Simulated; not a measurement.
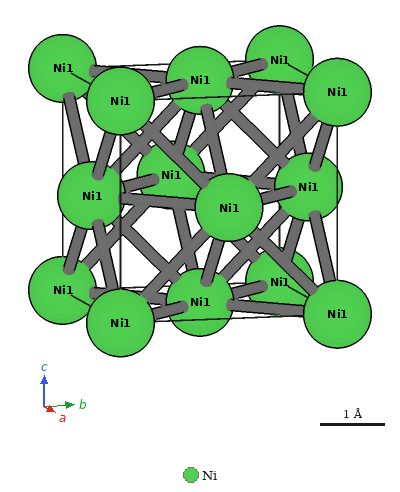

The structure (ball-and-stick view of the cell 4 times as large as that of the calculation, set on its symmetry axes, seen slightly off an axis; atoms are numbered from 1 in the order of the input). An atom can appear more than once, as a periodic image. Near neighbours in the periodic cell (some may lie outside the picture): Ni has 12 Ni at 2.49 Å.

**What a change does: single-point calculation on Ni**

System: Ni (Fm-3m, 1 atom in the cell).
Method of the first run: DFT PBE, scalar-relativistic, plane waves, PAW, spin-polarised.

The structure derives from an entry of the Crystallography Open Database. Text and figures count atoms from 1; the logs count them from 0 in places.

## The input, the first run
```yaml
crystal:
  lattice:
    - [0.0, 1.761935, 1.761935]
    - [1.761935, 0.0, 1.761935]
    - [1.761935, 1.761935, 0.0]
  atoms:
    - { symbol: Ni, position: [0.0, 0.0, 0.0], spin: 0.75 }
basis:
  ecutwfc: 420
kpoints:
  mp_grid: { grid: [20, 20, 20] }
hamiltonian:
  xc: pbe
scf:
  occupations: { method: gaussian, width: 0.1 }
output:
  forces: true
  stress: true
  eigenvalues: true
  populations: true
magnetization:
  spin_polarized: true
```

Launched with:
```bash
dft run input.yaml --threads 1 --pin off --max-ram 2560MiB --backend cpu --events-out ev --progress --plain --runs-dir out
```

Hardware: 1 thread of Arm Neoverse V1, 24 GiB of memory available, shared host.

## Output, shortened to warnings, some set-up lines, iterations and results (the first run)
```
Basis set: ecut = 420 eV, 181 PW (Γ), exchange–correlation on 36×36×36 points (8 copies of the dense FFT grid, shifted against one another)
Symmetry: 48 space group operations
k-points: 256 of 8000
Initial density: superposition of atomic densities (chi_scale 0.1, normalization cell)
[...]
SCF iter   1: F=—  HF=-5839.025001 eV  |F-HF|=—  |Δ(HF+E_count)|=         —  Δρ=9.28e-2 (↑1.23e-2 ↓9.28e-2)  dr2=6.74e-1  dr2_m=1.84e-1  M=0.871 μB ∫|m|=0.931 μB  β_m=0.30  …
SCF iter   2: F=—  HF=-5838.869183 eV  |F-HF|=—  |Δ(HF+E_count)|=   1.56e-1  Δρ=4.75e-2 (↑4.75e-2 ↓3.02e-2)  dr2=2.98e-1  dr2_m=1.20e-2  M=0.732 μB ∫|m|=0.797 μB  β_m=0.26  …
SCF iter   3: F=—  HF=-5839.076198 eV  |F-HF|=—  |Δ(HF+E_count)|=   2.07e-1  Δρ=2.10e-2 (↑2.10e-2 ↓1.06e-2)  dr2=2.50e-2  dr2_m=1.10e-2  M=0.736 μB ∫|m|=0.806 μB  β_m=0.50  …
SCF iter   4: F=—  HF=-5839.584311 eV  |F-HF|=—  |Δ(HF+E_count)|=   5.08e-1  Δρ=2.14e-2 (↑1.24e-2 ↓2.14e-2)  dr2=6.85e-2  dr2_m=3.21e-3  M=0.669 μB ∫|m|=0.752 μB  β_m=0.39  …
SCF iter   5: F=—  HF=-5839.717652 eV  |F-HF|=—  |Δ(HF+E_count)|=   1.33e-1  Δρ=3.70e-3 (↑2.36e-3 ↓3.70e-3)  dr2=3.62e-4  dr2_m=8.63e-4  M=0.648 μB ∫|m|=0.739 μB  β_m=0.44  …
SCF iter   6: F=—  HF=-5839.724398 eV  |F-HF|=—  |Δ(HF+E_count)|=   6.75e-3  Δρ=2.27e-3 (↑4.59e-4 ↓2.27e-3)  dr2=3.28e-4  dr2_m=1.43e-4  M=0.642 μB ∫|m|=0.734 μB  β_m=0.72  …
SCF iter   7: F=—  HF=-5839.725410 eV  |F-HF|=—  |Δ(HF+E_count)|=   1.01e-3  Δρ=1.10e-3 (↑1.97e-4 ↓1.10e-3)  dr2=8.35e-5  dr2_m=3.02e-5  M=0.640 μB ∫|m|=0.732 μB  β_m=0.86  …
SCF iter   8: F=—  HF=-5839.725480 eV  |F-HF|=—  |Δ(HF+E_count)|=   6.96e-5  Δρ=6.76e-5 (↑5.46e-5 ↓6.76e-5)  dr2=8.60e-9  dr2_m=3.73e-7  M=0.639 μB ∫|m|=0.732 μB  β_m=0.93  …
SCF iter   9: F=—  HF=-5839.725480 eV  |F-HF|=—  |Δ(HF+E_count)|=   5.53e-9  Δρ=4.92e-5 (↑2.00e-5 ↓4.92e-5)  dr2=2.96e-7  dr2_m=2.48e-8  M=0.639 μB ∫|m|=0.732 μB  β_m=0.95  …
SCF iter  10: F=—  HF=-5839.725480 eV  |F-HF|=—  |Δ(HF+E_count)|=   6.16e-8  Δρ=2.08e-5 (↑7.82e-6 ↓2.08e-5)  dr2=5.13e-8  dr2_m=4.79e-9  M=0.639 μB ∫|m|=0.732 μB  β_m=0.97  …
SCF iter  11: F=-5839.725480 eV  HF=-5839.725480 eV  |F-HF|=5.73e-11  |Δ(HF+E_count)|=   2.78e-9  Δρ=1.13e-6 (↑1.66e-7 ↓1.13e-6)  dr2=6.96e-11  dr2_m=3.56e-11  M=0.639 μB …
SCF 1 converged in 11 iterations: F = -5839.725480 eV  dr2 = 6.96e-11
SCF converged after 11 iterations
Magnetization: 0.6388 μB (9.3194 up, 8.6806 down)
Absolute magnetization: 0.7324 μB (∫|ρ↑−ρ↓|, with the PAW one-centre terms)
Spin contamination: 0.0072 ħ² per cell (⟨S²⟩ above its minimum at these occupations)
Per-site moments (μB) at R_I (Å): [(0.6783585275315974, 1.0278478538706837)]
Free energy (F): -5839.725480 eV
Harris-Foulkes:  -5839.725480 eV  (|F-HF|=5.73e-11)
Internal energy: -5839.716911 eV  (E = F + TS)
E sigma→0 (E₀):  -5839.721195 eV
Entropy (-TS):   -0.008569 eV (-8.569 meV/atom)
Fermi energy:    18.065730 eV
--- Per-component energies (eV) ---
  E_band       = -286.370190
  E_kinetic    = 281.983993
  E_local      = -3445.944000  (includes V_loc(G=0)·N_el)
  E_nonlocal   = 635.554845
  E_hartree    = 1438.186729
  E_xc         = -84.749240
  E_vxc        = -109.280409  (∫ρ·V_xc dr)
  E_paw        = -1629.648396  (= ΣΔE_a)
  E_vpaw       = -525.059319  (= ΣTr[D̂ρ^β])
  E_aug_tail   = 0.000604  (compensation charges beyond the density's cutoff)
  E_ewald      = -3035.101444
  E_smearing   = -0.008569  (= −TS)
  E_closure    = -0.000000  (closes the sum)
  Σ components = -5839.725480   (vs F -5839.725480, Δ=0.00e0)
--- Forces (eV/Å), atoms counted from 1 ---
  atom   1  Ni    -0.00000000     0.00000000    -0.00000000
  max |Σ_I F_I| component: 6.57e-32 eV/Å
--- Stress (GPa, compression-positive) ---
       -0.903743      -0.000000       0.000000
       -0.000000      -0.903743       0.000000
        0.000000       0.000000      -0.903743
  P = ⅓ Tr σ = -0.9037 GPa (-9.037 kbar)
--- Löwdin populations: 1 site ---
  site symbol       q [e]    m [muB]
     0     Ni     17.7788     0.6697
  spilling = 0.012289 (of n_electrons = 18.000000)
```

For the second run the input was changed thus:
```diff
-    - [0.0, 1.761935, 1.761935]
-    - [1.761935, 0.0, 1.761935]
-    - [1.761935, 1.761935, 0.0]
+    - [0.0, 1.7414665606, 1.7414665606]
+    - [1.7414665606, 0.0, 1.7414665606]
+    - [1.7414665606, 1.7414665606, 0.0]
```

Predict how the results change.

With the same functional and potentials, the second run lies 6.4 meV per atom higher. The pressure goes from −0.90 to 6.56 GPa. The volume per atom goes from 10.94 to 10.56 Å³. The cell is scaled evenly with the atoms at fixed fractional positions, so −ΔP/Δ ln V estimates the bulk modulus midway between the two volumes: about 210 GPa. The number of SCF iterations is the same.

## Output, shortened to warnings, some set-up lines, iterations and results (the second run)
```
Basis set: ecut = 420 eV, 181 PW (Γ), exchange–correlation on 36×36×36 points (8 copies of the dense FFT grid, shifted against one another)
Symmetry: 48 space group operations
k-points: 256 of 8000
Initial density: superposition of atomic densities (chi_scale 0.1, normalization cell)
[...]
SCF iter   1: F=—  HF=-5839.000778 eV  |F-HF|=—  |Δ(HF+E_count)|=         —  Δρ=9.85e-2 (↑1.67e-2 ↓9.85e-2)  dr2=8.03e-1  dr2_m=1.76e-1  M=0.864 μB ∫|m|=0.922 μB  β_m=0.30  …
SCF iter   2: F=—  HF=-5838.808623 eV  |F-HF|=—  |Δ(HF+E_count)|=   1.92e-1  Δρ=4.74e-2 (↑4.74e-2 ↓3.51e-2)  dr2=3.25e-1  dr2_m=7.80e-3  M=0.711 μB ∫|m|=0.774 μB  β_m=0.25  …
SCF iter   3: F=—  HF=-5839.018209 eV  |F-HF|=—  |Δ(HF+E_count)|=   2.10e-1  Δρ=1.95e-2 (↑1.95e-2 ↓1.17e-2)  dr2=2.60e-2  dr2_m=7.26e-3  M=0.715 μB ∫|m|=0.782 μB  β_m=0.47  …
SCF iter   4: F=—  HF=-5839.536418 eV  |F-HF|=—  |Δ(HF+E_count)|=   5.18e-1  Δρ=1.96e-2 (↑1.43e-2 ↓1.96e-2)  dr2=6.51e-2  dr2_m=1.72e-3  M=0.666 μB ∫|m|=0.743 μB  β_m=0.39  …
SCF iter   5: F=—  HF=-5839.719203 eV  |F-HF|=—  |Δ(HF+E_count)|=   1.83e-1  Δρ=4.70e-3 (↑4.02e-3 ↓4.70e-3)  dr2=5.88e-4  dr2_m=1.64e-3  M=0.637 μB ∫|m|=0.726 μB  β_m=0.46  …
SCF iter   6: F=—  HF=-5839.718470 eV  |F-HF|=—  |Δ(HF+E_count)|=   7.34e-4  Δρ=3.20e-3 (↑9.30e-4 ↓3.20e-3)  dr2=4.12e-4  dr2_m=3.84e-4  M=0.636 μB ∫|m|=0.724 μB  β_m=0.73  …
SCF iter   7: F=—  HF=-5839.719048 eV  |F-HF|=—  |Δ(HF+E_count)|=   5.78e-4  Δρ=2.08e-3 (↑6.53e-4 ↓2.08e-3)  dr2=1.54e-4  dr2_m=1.71e-4  M=0.635 μB ∫|m|=0.723 μB  β_m=0.87  …
SCF iter   8: F=—  HF=-5839.719109 eV  |F-HF|=—  |Δ(HF+E_count)|=   6.10e-5  Δρ=4.26e-4 (↑2.73e-4 ↓4.26e-4)  dr2=3.11e-5  dr2_m=6.70e-7  M=0.634 μB ∫|m|=0.722 μB  β_m=0.93  …
SCF iter   9: F=—  HF=-5839.719121 eV  |F-HF|=—  |Δ(HF+E_count)|=   1.23e-5  Δρ=2.59e-4 (↑7.99e-5 ↓2.59e-4)  dr2=6.81e-6  dr2_m=8.97e-7  M=0.634 μB ∫|m|=0.722 μB  β_m=0.92  …
SCF iter  10: F=—  HF=-5839.719121 eV  |F-HF|=—  |Δ(HF+E_count)|=   1.01e-8  Δρ=1.91e-5 (↑4.56e-6 ↓1.91e-5)  dr2=3.22e-8  dr2_m=5.64e-9  M=0.634 μB ∫|m|=0.722 μB  β_m=0.96  …
SCF iter  11: F=-5839.719121 eV  HF=-5839.719121 eV  |F-HF|=1.61e-9  |Δ(HF+E_count)|=   3.19e-9  Δρ=4.37e-6 (↑1.45e-6 ↓4.37e-6)  dr2=2.18e-9  dr2_m=2.23e-10  M=0.634 μB …
SCF 1 converged in 11 iterations: F = -5839.719121 eV  dr2 = 2.18e-9
SCF converged after 11 iterations
Magnetization: 0.6337 μB (9.3168 up, 8.6832 down)
Absolute magnetization: 0.7227 μB (∫|ρ↑−ρ↓|, with the PAW one-centre terms)
Spin contamination: 0.0067 ħ² per cell (⟨S²⟩ above its minimum at these occupations)
Per-site moments (μB) at R_I (Å): [(0.6716303978962416, 1.0159073217231458)]
Free energy (F): -5839.719121 eV
Harris-Foulkes:  -5839.719121 eV  (|F-HF|=1.61e-9)
Internal energy: -5839.710863 eV  (E = F + TS)
E sigma→0 (E₀):  -5839.714992 eV
Entropy (-TS):   -0.008257 eV (-8.257 meV/atom)
Fermi energy:    18.875743 eV
--- Per-component energies (eV) ---
  E_band       = -273.188411
  E_kinetic    = 282.695057
  E_local      = -3387.917417  (includes V_loc(G=0)·N_el)
  E_nonlocal   = 635.201857
  E_hartree    = 1415.500760
  E_xc         = -85.114659
  E_vxc        = -109.777462  (∫ρ·V_xc dr)
  E_paw        = -1629.302330  (= ΣΔE_a)
  E_vpaw       = -524.396086  (= ΣTr[D̂ρ^β])
  E_aug_tail   = 0.000573  (compensation charges beyond the density's cutoff)
  E_ewald      = -3070.774705
  E_smearing   = -0.008257  (= −TS)
  E_closure    = -0.000000  (closes the sum)
  Σ components = -5839.719121   (vs F -5839.719121, Δ=0.00e0)
--- Forces (eV/Å), atoms counted from 1 ---
  atom   1  Ni    -0.00000000     0.00000000     0.00000000
  max |Σ_I F_I| component: 4.93e-32 eV/Å
--- Stress (GPa, compression-positive) ---
        6.563732       0.000000      -0.000000
       -0.000000       6.563732      -0.000000
       -0.000000      -0.000000       6.563732
  P = ⅓ Tr σ = 6.5637 GPa (65.637 kbar)
--- Löwdin populations: 1 site ---
  site symbol       q [e]    m [muB]
     0     Ni     17.7792     0.6633
  spilling = 0.012268 (of n_electrons = 18.000000)
```

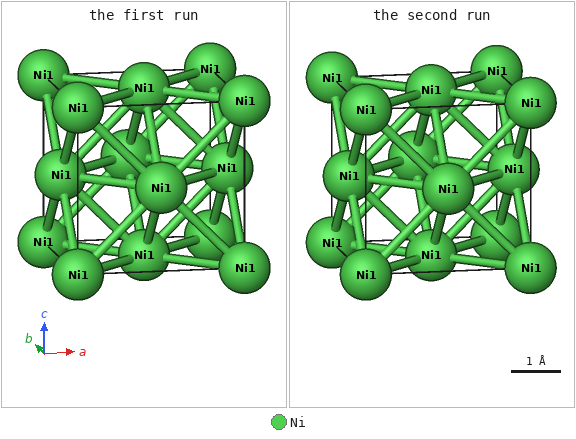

The two input geometries at one scale (ball-and-stick view of the cell 4 times as large as that of the calculation, set on its symmetry axes, seen slightly off an axis). The atoms keep their places relative to the cell (all moves are under 0.005 Å). The drawn cell changes as follows: a = b = c 3.524 → 3.483 Å (−1.2 %); the volume changes by −3.4 %. Among the contacts that change: Ni1–Ni1 2.492 → 2.463 Å.

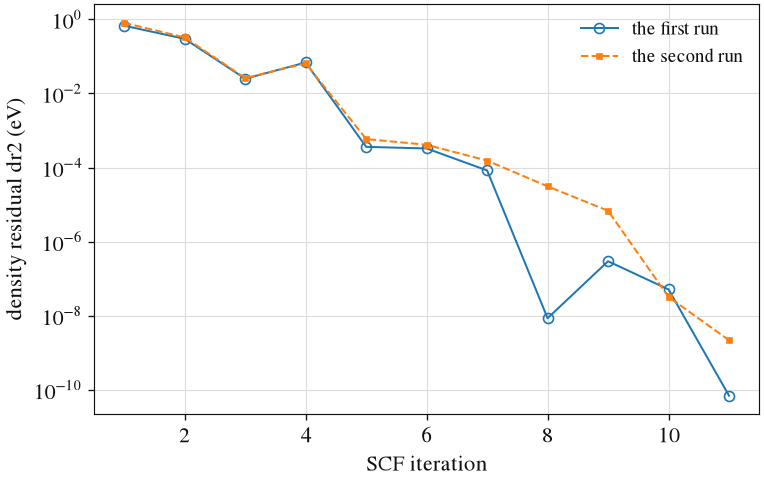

Convergence of the two runs: density residual dr2 against the SCF iteration. The first run takes 11 iterations in all, and the second run takes 11.

## The two runs side by side

```csv
quantity,the first run,the second run
outcome,converged,converged
free energy per atom (eV),−5839.7255,−5839.7191
"energy per atom, smearing taken to zero (eV)",−5839.7212,−5839.7150
gap on the mesh (eV),0.00,0.00
net moment of the cell (μB),0.64,0.63
absolute moment of the cell (μB),0.73,0.72
pressure (GPa),−0.90,6.56
volume per atom (Å³),10.94,10.56
largest force (eV/Å),0.000,0.000
SCF iterations,11,11
irreducible k-points,256,256
plane waves at Γ,181,181
wall time (shared host),9.4 s,9.3 s
```

For the second run: The cell is under a pressure of 6.6 GPa at this level, so it is not at its equilibrium volume.
